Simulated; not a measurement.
Geometry relaxation of W (part 3 of 3)

Continued. System: W (slab, 20 atoms in the cell). Method: DFT PBE, scalar-relativistic, plane waves, PAW, no spin polarisation; cutoff 420 eV, 3×3×1 k-mesh, Gaussian smearing of 0.1 eV. The structure derives from an entry of the Crystallography Open Database. The input holds or restrains some coordinates. It belongs to a series of runs on one base structure; here: clean slab, lower planes held.

Geometry of the input (Å; fractional positions):
```
6.3671  0.0000  0.0000
0.0000  6.3671  0.0000
0.0000  0.0000  22.3671
W  0.2500  0.7500  0.3577
W  0.2500  0.2500  0.3577
W  0.7500  0.7500  0.3577
W  0.7500  0.2500  0.3577
W  0.5000  0.5000  0.4288
W  0.5000  0.0000  0.4288
W  0.0000  0.5000  0.4288
W  0.0000  0.0000  0.4288
W  0.7500  0.2500  0.5000
W  0.7500  0.7500  0.5000
W  0.2500  0.2500  0.5000
W  0.2500  0.7500  0.5000
W  0.0000  0.0000  0.5712
W  0.0000  0.5000  0.5712
W  0.5000  0.0000  0.5712
W  0.5000  0.5000  0.5712
W  0.2500  0.7500  0.6423
W  0.2500  0.2500  0.6423
W  0.7500  0.7500  0.6423
W  0.7500  0.2500  0.6423
```

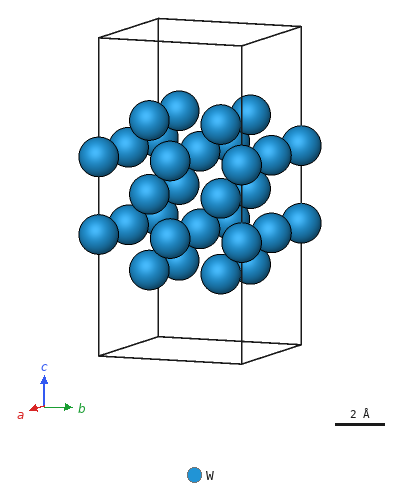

Fig. 1: The geometry at step 4 of the log (spheres-only view of the cell of the calculation, with the vacuum cut short, seen slightly off an axis).

## Output, continued
```
  k-point 2: bands = ["-68.7585", "-68.7423", "-68.7423", "-68.7341", "-68.7221", "-68.7156", "-68.7156", "-68.7104", "-68.5398", "-68.5354", "-68.5353", "-68.5353", "-68.5261", "-68.5076", "-68.5076", "-68.4876", "-68.4422", "-68.4294", "-68.4294", "-68.4036", "-33.4506", "-33.4506", "-33.4454", "-33.3903", "-33.3903", "-33.3777", "-33.3434", "-33.3329", "-33.2817", "-33.2709", "-33.2695", "-33.2695", "-33.2043", "-33.2042", "-33.1625", "-33.1625", "-33.1277", "-33.1277", "-33.1192", "-33.0531",
      "-33.0529", "-33.0364", "-32.9951", "-32.9951", "-32.9904", "-32.9334", "-32.9334", "-32.9312", "-32.9128", "-32.8624", "-32.8624", "-32.8372", "-32.8290", "-32.8225", "-32.7848", "-32.7848", "-32.6346", "-32.6346", "-32.6168", "-32.6004", "-32.5642", "-32.5596", "-32.5596", "-32.5288", "-32.5194", "-32.5084", "-32.4855", "-32.4844", "-32.4844", "-32.4748", "-32.4748", "-32.4453", "-32.3255", "-32.3255", "-32.3149", "-32.3148", "-32.2840", "-32.2840", "-32.2756", "-32.2619",
      "-2.3298", "-0.9823", "-0.9823", "-0.7523", "-0.2961", "0.0036", "0.0036", "0.7212", "0.7583", "0.7583", "0.7996", "0.8137", "1.0946", "1.2434", "1.3908", "1.3908", "1.4548", "1.4548", "1.5470", "1.5485", "1.6653", "1.6653", "1.7357", "1.7579", "2.1795", "2.2117", "2.2117", "2.4196", "2.5287", "2.5287", "2.6253", "2.6515", "2.7647", "2.8046", "2.8263", "2.8263", "2.8820", "2.9968", "2.9968", "3.0116",
      "3.0796", "3.2345", "3.3128", "3.4047", "3.4047", "3.4659", "3.5190", "3.5190", "3.7169", "4.0243", "4.0243", "4.3779", "4.7347", "4.7347", "4.8438", "4.8910", "4.8910", "5.0197", "5.1008", "5.1008", "5.1699", "5.1710", "5.2805", "5.4529", "5.4578", "5.5298", "5.5846", "5.5846", "6.1617", "6.2524", "6.3534", "6.3534", "6.5266", "6.6823", "6.6823", "6.8049", "6.8495", "6.8859", "6.8859", "7.0046",
      "7.1502", "7.1502", "7.3224", "7.3653", "7.6301", "7.6301", "7.8248", "7.8546"]
--- Relaxed structure (6 steps of the walk, 6 accepted, 0 SCFs on fresh bases) ---
  F+E_penalty+E_count = -207675.22436672 eV   max|allowed force component| = 1.816e-2 eV/Å
  atoms:
    - { symbol: W, position: [0.25, 0.75, 0.3576679058] }
    - { symbol: W, position: [0.25, 0.25, 0.3576679058] }
    - { symbol: W, position: [0.75, 0.75, 0.3576679058] }
    - { symbol: W, position: [0.75, 0.25, 0.3576679058] }
    - { symbol: W, position: [0.5, 0.5, 0.4288339529] }
    - { symbol: W, position: [0.5, 0.0, 0.4288339529] }
    - { symbol: W, position: [0.0, 0.5, 0.4288339529] }
    - { symbol: W, position: [0.0, 0.0, 0.4288339529] }
    - { symbol: W, position: [0.75, 0.25, 0.4980394987894051] }
    - { symbol: W, position: [0.75, 0.75, 0.4980394987894051] }
    - { symbol: W, position: [0.25, 0.25, 0.4980394987894051] }
    - { symbol: W, position: [0.25, 0.75, 0.4980394987894051] }
    - { symbol: W, position: [5.7471328514243605e-34, 7.940117755257339e-35, 0.5722939087921624] }
    - { symbol: W, position: [4.4710424979008595e-34, 0.5, 0.5722939087921624] }
    - { symbol: W, position: [0.5, 8.034642966629451e-35, 0.5722939087921624] }
    - { symbol: W, position: [0.5, 0.5, 0.5722939087921624] }
    - { symbol: W, position: [0.25, 0.75, 0.634196287287341] }
    - { symbol: W, position: [0.25, 0.25, 0.634196287287341] }
    - { symbol: W, position: [0.75, 0.75, 0.634196287287341] }
    - { symbol: W, position: [0.75, 0.25, 0.634196287287341] }
```

## Trajectory as extended XYZ (Å, eV, eV/Å), 6 frames, from step=1 to step=6
```
20
Lattice="6.3671 0.0000 0.0000 0.0000 6.3671 0.0000 0.0000 0.0000 22.3671" Properties=species:S:1:pos:R:3:forces:R:3 step=1 energy=-207674.54547
W     1.5918    4.7753    8.0000    0.0000   0.0000   1.6052
W     1.5918    1.5918    8.0000    0.0000   0.0000   1.6052
W     4.7753    4.7753    8.0000    0.0000   0.0000   1.6052
W     4.7753    1.5918    8.0000    0.0000   0.0000   1.6052
W     3.1836    3.1836    9.5918    0.0000   0.0000  -1.5194
W     3.1836    0.0000    9.5918    0.0000   0.0000  -1.5194
W     0.0000    3.1836    9.5918    0.0000   0.0000  -1.5194
W     0.0000    0.0000    9.5918    0.0000   0.0000  -1.5194
W     4.7753    1.5918   11.1836    0.0000   0.0000   0.0000
W     4.7753    4.7753   11.1836    0.0000   0.0000   0.0000
W     1.5918    1.5918   11.1836    0.0000   0.0000   0.0000
W     1.5918    4.7753   11.1836    0.0000   0.0000   0.0000
W     0.0000    0.0000   12.7753    0.0000   0.0000   1.5194
W     0.0000    3.1836   12.7753    0.0000   0.0000   1.5194
W     3.1836    0.0000   12.7753    0.0000   0.0000   1.5194
W     3.1836    3.1836   12.7753    0.0000   0.0000   1.5194
W     1.5918    4.7753   14.3671    0.0000   0.0000  -1.6052
W     1.5918    1.5918   14.3671    0.0000   0.0000  -1.6052
W     4.7753    4.7753   14.3671    0.0000   0.0000  -1.6052
W     4.7753    1.5918   14.3671    0.0000   0.0000  -1.6052
20
Lattice="6.3671 0.0000 0.0000 0.0000 6.3671 0.0000 0.0000 0.0000 22.3671" Properties=species:S:1:pos:R:3:forces:R:3 step=2 energy=-207674.79248
W     1.5918    4.7753    8.0000    0.0000   0.0000   1.7786
W     1.5918    1.5918    8.0000    0.0000   0.0000   1.7786
W     4.7753    4.7753    8.0000    0.0000   0.0000   1.7786
W     4.7753    1.5918    8.0000    0.0000   0.0000   1.7786
W     3.1836    3.1836    9.5918    0.0000   0.0000  -0.8226
W     3.1836    0.0000    9.5918    0.0000   0.0000  -0.8226
W     0.0000    3.1836    9.5918    0.0000   0.0000  -0.8226
W     0.0000    0.0000    9.5918    0.0000   0.0000  -0.8226
W     4.7753    1.5918   11.2134    0.0000   0.0000  -0.8194
W     4.7753    4.7753   11.2134    0.0000   0.0000  -0.8194
W     1.5918    1.5918   11.2134    0.0000   0.0000  -0.8194
W     1.5918    4.7753   11.2134    0.0000   0.0000  -0.8194
W     0.0000    0.0000   12.8930    0.0000   0.0000  -1.4715
W     0.0000    3.1836   12.8930    0.0000   0.0000  -1.4715
W     3.1836    0.0000   12.8930    0.0000   0.0000  -1.4715
W     3.1836    3.1836   12.8930    0.0000   0.0000  -1.4715
W     1.5918    4.7753   14.1728    0.0000   0.0000   1.3351
W     1.5918    1.5918   14.1728    0.0000   0.0000   1.3351
W     4.7753    4.7753   14.1728    0.0000   0.0000   1.3351
W     4.7753    1.5918   14.1728    0.0000   0.0000   1.3351
20
Lattice="6.3671 0.0000 0.0000 0.0000 6.3671 0.0000 0.0000 0.0000 22.3671" Properties=species:S:1:pos:R:3:forces:R:3 step=3 energy=-207675.16082
W     1.5918    4.7753    8.0000    0.0000   0.0000   1.4562
W     1.5918    1.5918    8.0000    0.0000   0.0000   1.4562
W     4.7753    4.7753    8.0000    0.0000   0.0000   1.4562
W     4.7753    1.5918    8.0000    0.0000   0.0000   1.4562
W     3.1836    3.1836    9.5918    0.0000   0.0000  -1.9701
W     3.1836    0.0000    9.5918    0.0000   0.0000  -1.9701
W     0.0000    3.1836    9.5918    0.0000   0.0000  -1.9701
W     0.0000    0.0000    9.5918    0.0000   0.0000  -1.9701
W     4.7753    1.5918   11.1110    0.0000   0.0000  -0.0233
W     4.7753    4.7753   11.1110    0.0000   0.0000  -0.0233
W     1.5918    1.5918   11.1110    0.0000   0.0000  -0.0233
W     1.5918    4.7753   11.1110    0.0000   0.0000  -0.0233
W     0.0000    0.0000   12.7403    0.0000   0.0000   0.3753
W     0.0000    3.1836   12.7403    0.0000   0.0000   0.3753
W     3.1836    0.0000   12.7403    0.0000   0.0000   0.3753
W     3.1836    3.1836   12.7403    0.0000   0.0000   0.3753
W     1.5918    4.7753   14.1198    0.0000   0.0000   0.1606
W     1.5918    1.5918   14.1198    0.0000   0.0000   0.1606
W     4.7753    4.7753   14.1198    0.0000   0.0000   0.1606
W     4.7753    1.5918   14.1198    0.0000   0.0000   0.1606
20
Lattice="6.3671 0.0000 0.0000 0.0000 6.3671 0.0000 0.0000 0.0000 22.3671" Properties=species:S:1:pos:R:3:forces:R:3 step=4 energy=-207675.21895
W     1.5918    4.7753    8.0000    0.0000   0.0000   1.5209
W     1.5918    1.5918    8.0000    0.0000   0.0000   1.5209
W     4.7753    4.7753    8.0000    0.0000   0.0000   1.5209
W     4.7753    1.5918    8.0000    0.0000   0.0000   1.5209
W     3.1836    3.1836    9.5918    0.0000   0.0000  -1.4433
W     3.1836    0.0000    9.5918    0.0000   0.0000  -1.4433
W     0.0000    3.1836    9.5918    0.0000   0.0000  -1.4433
W     0.0000    0.0000    9.5918    0.0000   0.0000  -1.4433
W     4.7753    1.5918   11.1434    0.0000   0.0000   0.0574
W     4.7753    4.7753   11.1434    0.0000   0.0000   0.0574
W     1.5918    1.5918   11.1434    0.0000   0.0000   0.0574
W     1.5918    4.7753   11.1434    0.0000   0.0000   0.0574
W     0.0000    0.0000   12.8119    0.0000   0.0000   0.0019
W     0.0000    3.1836   12.8119    0.0000   0.0000   0.0019
W     3.1836    0.0000   12.8119    0.0000   0.0000   0.0019
W     3.1836    3.1836   12.8119    0.0000   0.0000   0.0019
W     1.5918    4.7753   14.2074    0.0000   0.0000  -0.1368
W     1.5918    1.5918   14.2074    0.0000   0.0000  -0.1368
W     4.7753    4.7753   14.2074    0.0000   0.0000  -0.1368
W     4.7753    1.5918   14.2074    0.0000   0.0000  -0.1368
20
Lattice="6.3671 0.0000 0.0000 0.0000 6.3671 0.0000 0.0000 0.0000 22.3671" Properties=species:S:1:pos:R:3:forces:R:3 step=5 energy=-207675.22437
W     1.5918    4.7753    8.0000    0.0000   0.0000   1.5267
W     1.5918    1.5918    8.0000    0.0000   0.0000   1.5267
W     4.7753    4.7753    8.0000    0.0000   0.0000   1.5267
W     4.7753    1.5918    8.0000    0.0000   0.0000   1.5267
W     3.1836    3.1836    9.5918    0.0000   0.0000  -1.5154
W     3.1836    0.0000    9.5918    0.0000   0.0000  -1.5154
W     0.0000    3.1836    9.5918    0.0000   0.0000  -1.5154
W     0.0000    0.0000    9.5918    0.0000   0.0000  -1.5154
W     4.7753    1.5918   11.1397    0.0000   0.0000  -0.0181
W     4.7753    4.7753   11.1397    0.0000   0.0000  -0.0181
W     1.5918    1.5918   11.1397    0.0000   0.0000  -0.0181
W     1.5918    4.7753   11.1397    0.0000   0.0000  -0.0181
W     0.0000    0.0000   12.8006    0.0000   0.0000  -0.0031
W     0.0000    3.1836   12.8006    0.0000   0.0000  -0.0031
W     3.1836    0.0000   12.8006    0.0000   0.0000  -0.0031
W     3.1836    3.1836   12.8006    0.0000   0.0000  -0.0031
W     1.5918    4.7753   14.1851    0.0000   0.0000   0.0097
W     1.5918    1.5918   14.1851    0.0000   0.0000   0.0097
W     4.7753    4.7753   14.1851    0.0000   0.0000   0.0097
W     4.7753    1.5918   14.1851    0.0000   0.0000   0.0097
20
Lattice="6.3671 0.0000 0.0000 0.0000 6.3671 0.0000 0.0000 0.0000 22.3671" Properties=species:S:1:pos:R:3:forces:R:3 step=6 energy=-207675.22437
W     1.5918    4.7753    8.0000    0.0000   0.0000   1.5267
W     1.5918    1.5918    8.0000    0.0000   0.0000   1.5267
W     4.7753    4.7753    8.0000    0.0000   0.0000   1.5267
W     4.7753    1.5918    8.0000    0.0000   0.0000   1.5267
W     3.1836    3.1836    9.5918    0.0000   0.0000  -1.5154
W     3.1836    0.0000    9.5918    0.0000   0.0000  -1.5154
W     0.0000    3.1836    9.5918    0.0000   0.0000  -1.5154
W     0.0000    0.0000    9.5918    0.0000   0.0000  -1.5154
W     4.7753    1.5918   11.1397    0.0000   0.0000  -0.0182
W     4.7753    4.7753   11.1397    0.0000   0.0000  -0.0182
W     1.5918    1.5918   11.1397    0.0000   0.0000  -0.0182
W     1.5918    4.7753   11.1397    0.0000   0.0000  -0.0182
W     0.0000    0.0000   12.8006    0.0000   0.0000  -0.0029
W     0.0000    3.1836   12.8006    0.0000   0.0000  -0.0029
W     3.1836    0.0000   12.8006    0.0000   0.0000  -0.0029
W     3.1836    3.1836   12.8006    0.0000   0.0000  -0.0029
W     1.5918    4.7753   14.1851    0.0000   0.0000   0.0099
W     1.5918    1.5918   14.1851    0.0000   0.0000   0.0099
W     4.7753    4.7753   14.1851    0.0000   0.0000   0.0099
W     4.7753    1.5918   14.1851    0.0000   0.0000   0.0099
```

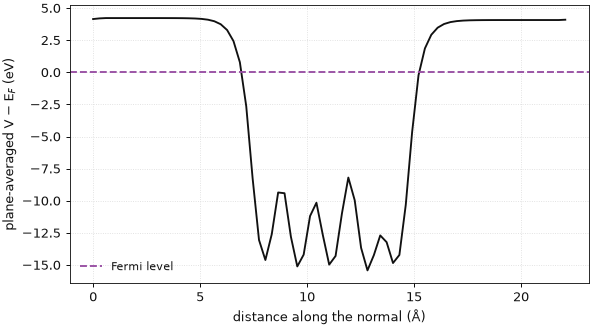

Fig. 2: Plane average of the electrostatic potential energy of an electron across the cell, from the Fermi level. The vacuum level lies 4.07 eV above the Fermi level on the upper side and 4.22 eV on the lower.

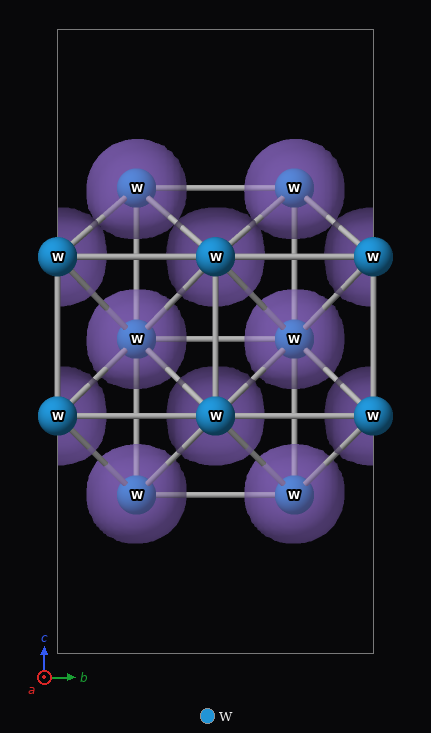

Fig. 3: Isosurface of the valence electron density at 0.6 e/Å³ (purple), seen along the a axis. Sticks mark near contacts. At this value the density breaks into separate islands; it holds about 70 % of the electrons treated as valence (semicore included). It is pinched off along the W–W (2.64 Å), W–W (2.73 Å), W–W (2.80 Å) and W–W (3.05 Å) contacts. On the grid the lowest density along these lines, outside the cores, is 0.51 e/Å³ (W–W, 2.64 Å), 0.42 e/Å³ (W–W, 2.73 Å), 0.38 e/Å³ (W–W, 2.80 Å) and 0.3 e/Å³ (W–W, 3.05 Å). In a PAW calculation such maps are meaningful between the atoms, not at the nuclei.

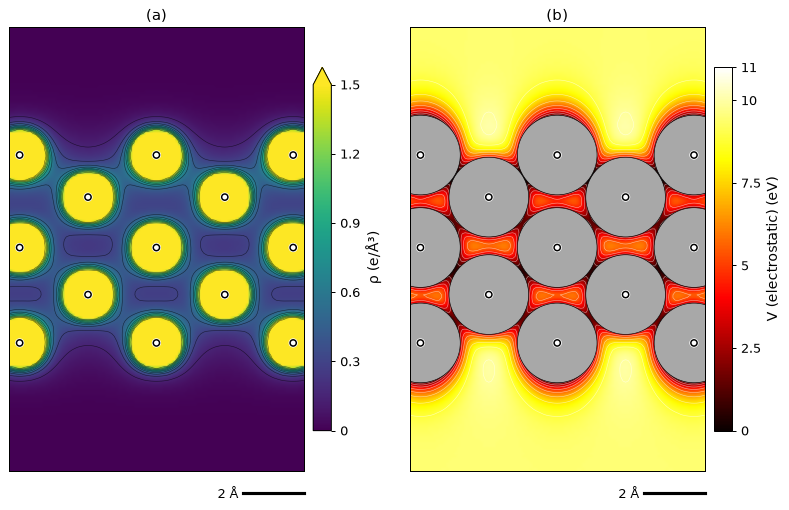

Fig. 4: (a) valence pseudo-density; (b) electrostatic potential (local pseudopotential plus Hartree) felt by an electron on the (11̄0) plane of the calculation cell, a cut from vacuum to vacuum. Circles mark the nuclei in the plane (W). Grey discs, where drawn, cover atomic cores. Atoms in the plane: W. W–W (2.64 Å): ρ at the midpoint is about 0.51 e/Å³. W–W (2.76 Å): the density is about 0.43 e/Å³ at the midpoint. W–W (2.80 Å): ρ is about 0.38 e/Å³ halfway. W–W (3.05 Å): ρ at the midpoint is about 0.31 e/Å³. The density dies away to nearly zero in the vacuum.

## Results in brief

- outcome: converged under the restraints of the input
- electrons treated: 280
- free energy: −207675.2244 eV
- work function, top face: 4.07 eV
- work function, bottom face: 4.22 eV
- Fermi energy: 5.290 eV
- gap on the k-point mesh: none (metallic)
- final volume: 906.77 Å³
- work function (upper face): 4.07 eV
- largest force (length of the vector) at the end, held atoms and coordinates included: 1.527 eV/Å
- hardware: 4 threads of Intel Xeon (Granite Rapids), 32 GiB of memory available, shared host
- wall time: 50 s (CPU time 3.2 min)
- peak memory: 2.1 GiB

## Notes

Warnings of the run: the exchange-correlation potential is rough where the density is thin. Spin–orbit coupling is left out, which matters for W.
